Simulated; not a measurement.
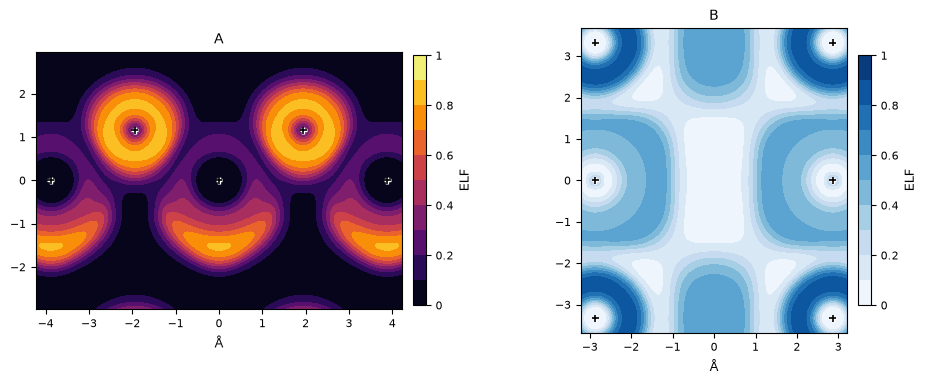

The ELF of 2 systems, each on a plane through atoms (crosses mark nuclei in the plane).

Method: DFT PBE, scalar-relativistic, plane waves, PAW.

System 1: LaBi, the (010) plane of the conventional cell. Space group P6₃/mmc; started from the wurtzite prototype, which need not be the ambient phase; changed on purpose from its base cell (volume × 1.040).

System 2: SnO, the (100) plane of the conventional cell. Space group P4/nmm; started from the SnO prototype; changed on purpose from its base cell (volume × 1.040).

```
CELL_PARAMETERS angstrom
3.87953 0.00000 0.00000
0.00000 3.87953 0.00000
0.00000 0.00000 5.23973
ATOMIC_POSITIONS crystal
Sn 0.00000 0.50000 0.22133
Sn 0.50000 0.00000 0.77867
O 0.00000 0.00000 0.00000
O 0.50000 0.50000 0.00000
```

Which map belongs to which system?

Answer. Panel A is system 2, SnO: the plane holds Sn and O. Sn–O (2.26 Å): the ELF peaks at about 0.85 in the valence shell of O, 0.6 Å from its nucleus, and is about 0.20 at the midpoint; no shared electron pair shows on this line. Panel B is system 1, LaBi: the plane holds La and Bi. La–Bi (3.33 Å): the ELF peaks at about 0.55 in the valence shell of Bi, 1.3 Å from its nucleus, and drops to about 0.25 between the two atoms; no shared electron pair shows on this line.

Run times: of two timed runs behind this (PBE fixed-volume relaxation; inputs of 4 atoms), the shorter took 16 s of wall time and the longer 19 s, on 2 to 4 threads of Arm Neoverse V2. Launch command of the longer: `dft run input.yaml --threads 2 --pin off --max-ram 2662MiB --backend cpu --events-out ev --progress --plain --runs-dir out`. The hosts were shared with other jobs. The program was a development build.
